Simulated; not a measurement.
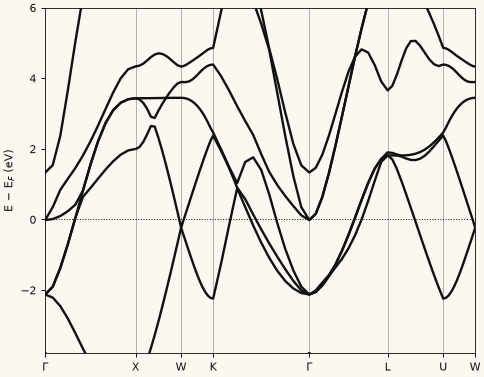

Band structure. Energies are counted from the Fermi level. The path runs straight from each named point to the next.

Which Bravais lattice do the labels of the path belong to?

A face-centred cubic lattice: the path Γ–X–W–K–Γ–L–U–W runs through the special points of its Brillouin zone.

System: rocksalt TaN, space group Fm-3m (No. 225), 2 atoms in the primitive cell.

```
Ta N
1.0
     0.00000    2.21132    2.21132
     2.21132    0.00000    2.21132
     2.21132    2.21132    0.00000
Ta N
1 1
Direct
  0.50000 0.50000 0.50000
  0.00000 0.00000 0.00000
```

Level of theory: PBEsol, all-electron LAPW, no spin polarisation, no spin-orbit coupling, 8×8×8 k mesh, Fermi-Dirac smearing of 0.05 eV.

Is there a gap at the Fermi level?

A metal: bands cross the Fermi level along this path.

On which lines of the path do bands cross the Fermi level?

Bands cross the Fermi level on every line of the path.

Which levels at W lie nearest to the Fermi level?

At W the nearest levels lie 0.23 eV below and 3.45 eV above the Fermi level.

Spin-orbit coupling is left out, which matters for Ta. The k mesh is thin for a metal, so its Fermi level is uncertain. The cell is at −10 GPa in this functional. The usual form of TaN is the ε phase (P-62m). Bands are joined in order of energy, so crossings between the computed points show as kinks or gaps.

Run time: the PBEsol band structure behind this (2 atoms in its input) needed 17 s (wall time) on one thread of Arm Neoverse V1, with a peak memory of 0.3 GiB. Command: `dft run input.yaml --threads 1 --pin off --max-ram 3072MiB --backend cpu --events-out ev --progress --plain --runs-dir out`. The host was shared, and the program was a development build.
